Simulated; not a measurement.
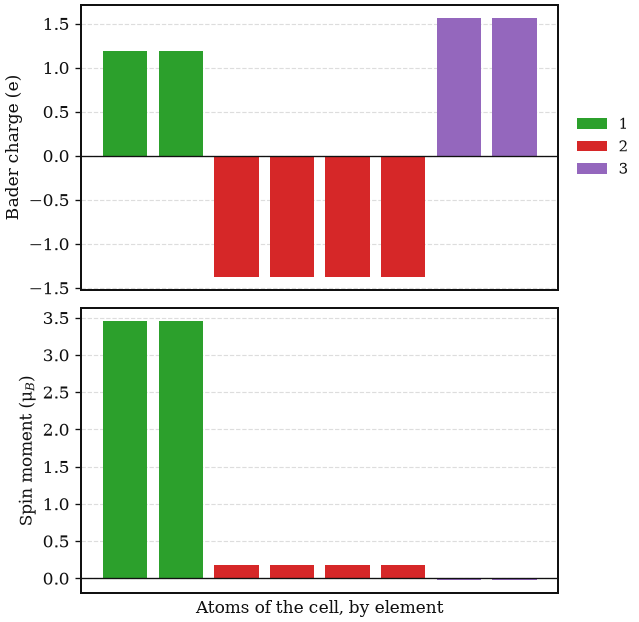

Bader charges of the atoms (positive: electrons lost), with their spin moments below.

Calculation on SrFeO₂, space group P4/mmm (No. 123), 8 atoms in the cell, a database entry, rescaled.

Method: DFT with r2SCAN, PAW plane waves, spin-polarised, 4×5×4 k mesh.

> Which number is which element?

1 is Fe; 2 is O; 3 is Sr. The Bader charges are Sr +1.57 e, Fe +1.19 e and O −1.38 e.

This magnetic state lies 17 meV an atom above the lowest one found.

The run behind this (8 atoms in its input) took 61 s (wall time) on one thread (processor not recorded). The program was a development build.
